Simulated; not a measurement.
The calculation's input:

```
crystal:
  lattice:
    - [3.5038814672, 0.0, 0.0]
    - [-1.7519407336, 3.0344503624, 0.0]
    - [0.0, 0.0, 24.7677196825]
  atoms:
    - { symbol: Te, position: [0.3333333333, 0.6666666667, 0.1816881028] }
    - { symbol: Mo, position: [0.6666666667, 0.3333333333, 0.2550468917] }
    - { symbol: Te, position: [0.3333333333, 0.6666666667, 0.3284056807] }
    - { symbol: Te, position: [0.5, 1.3333333333, 0.4689111469] }
    - { symbol: Mo, position: [0.8333333333, 1.0, 0.5422699358] }
    - { symbol: Te, position: [0.5, 1.3333333333, 0.6156287247] }
basis:
  ecutwfc: 420
kpoints:
  mp_grid: { grid: [9, 9, 1] }
hamiltonian:
  xc: pbe
  pseudopotentials: { kind: paw, paw: { folder: soft_1 } }
  dispersion: d3bj
scf:
  occupations: { method: gaussian, width: 0.05 }
output:
  forces: true
  eigenvalues: true
  write_density: true
  write_potential: true
  elf: true
  volumetric_format: npy
efield:
  axis: 3
  dipole_correction: true
  ramp_width: 0.04
```

Command:

```sh
dft run input.yaml --threads 1 --pin off --max-ram 3072MiB --backend cpu --events-out ev --progress --plain --runs-dir out
```

A point of a scan over the structure, not its minimum; computed without spin polarisation; PAW files of the earlier set (soft_1).

Computed with DFT PBE+D3(BJ), scalar-relativistic, plane waves, PAW.

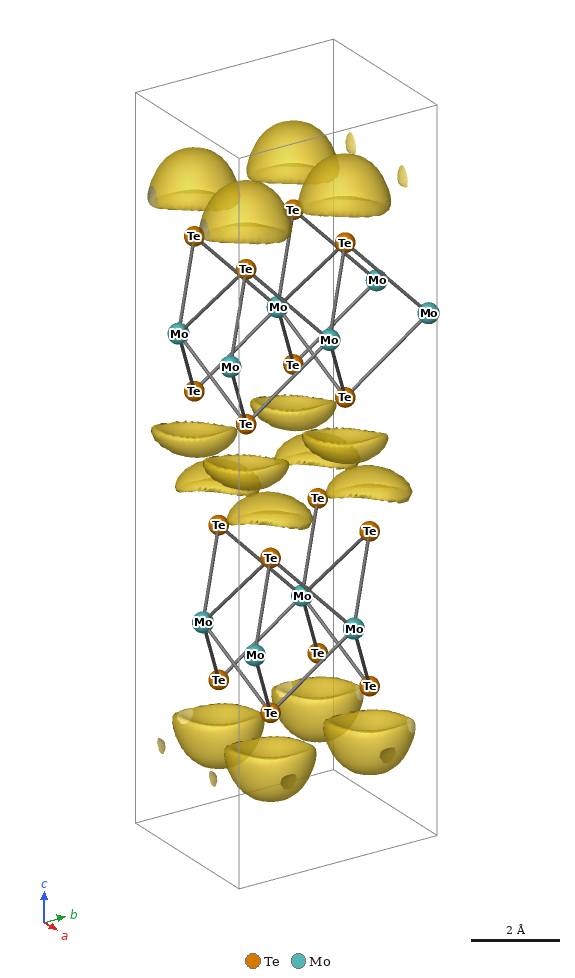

Te2Mo (slab). Isosurface of the ELF at 0.7 (yellow), seen slightly off an axis. Core shells and regions of very low density are left out. Sticks mark near contacts.

Core electrons are frozen (PAW), and the valence fields are smoothed inside the atomic spheres.

### Where are the electrons localised?

The ELF exceeds this value in four lobes on Te, pointing away from the bonds (lone pairs), counted in one cell of 6 atoms. Counts are for one cell; the picture repeats the cell along the surface. Profiles from the grid: Te–Mo (2.72 Å): the ELF is about 0.55 at the midpoint.

### Metal or insulator at this level of theory?

It is gapped, with a Kohn–Sham gap of 1.1 eV on the k-point mesh (the band edges may lie off the mesh, which would make the gap smaller).

Time and hardware: a run of the PBE+D3(BJ) single point behind this (6 atoms in its input) took 82 s on one thread of Arm Neoverse V2, with a peak memory of 0.68 GiB. The host was shared, and the program was a development build.
